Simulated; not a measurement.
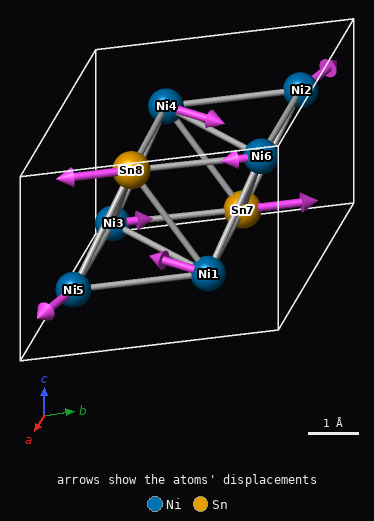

The lowest optical mode of a crystal of Ni$_{3}$Sn, space group P6₃/mmc (No. 194), at the zone centre. The pink arrows are the displacements of the atoms (eigenvector over the root of the mass), of arbitrary overall length and sign. A ball-and-stick model of the cell of the calculation, seen from a free direction.

Level of theory: DFT PBE, scalar-relativistic, plane waves, PAW. Settings: plane-wave cutoff 420 eV; k-point mesh 12 × 12 × 10; occupations fermi dirac; smearing width 0.15 eV; no spin polarisation.

The frequencies depend somewhat on the k-mesh and the smearing.

Q: Is this crystal at a minimum with respect to the drawn distortion?

A: Yes: this softest mode has a real frequency, and so have all others here. That speaks for this wave vector alone: the rest of the zone isn't judged here. This is the E₂g mode (doubly degenerate; one member of the set is drawn) at 95 cm⁻¹, the lowest optical level, Raman-active by symmetry. Atoms of one kind move against one another, with no net shift of any sublattice; the kinetic energy is shared as Sn 54 %, Ni 46 %.

Time and hardware: the PBE phonon run behind this took 44 min of wall time on 4 threads of AMD EPYC 9R45 (Zen 5), with a peak memory of 6.5 GiB. Command: `dft run input.yaml --threads 4 --pin off --max-ram 8192MiB --backend cpu --events-out ev --progress --plain --runs-dir out`. The host was shared, and the program was a development build.
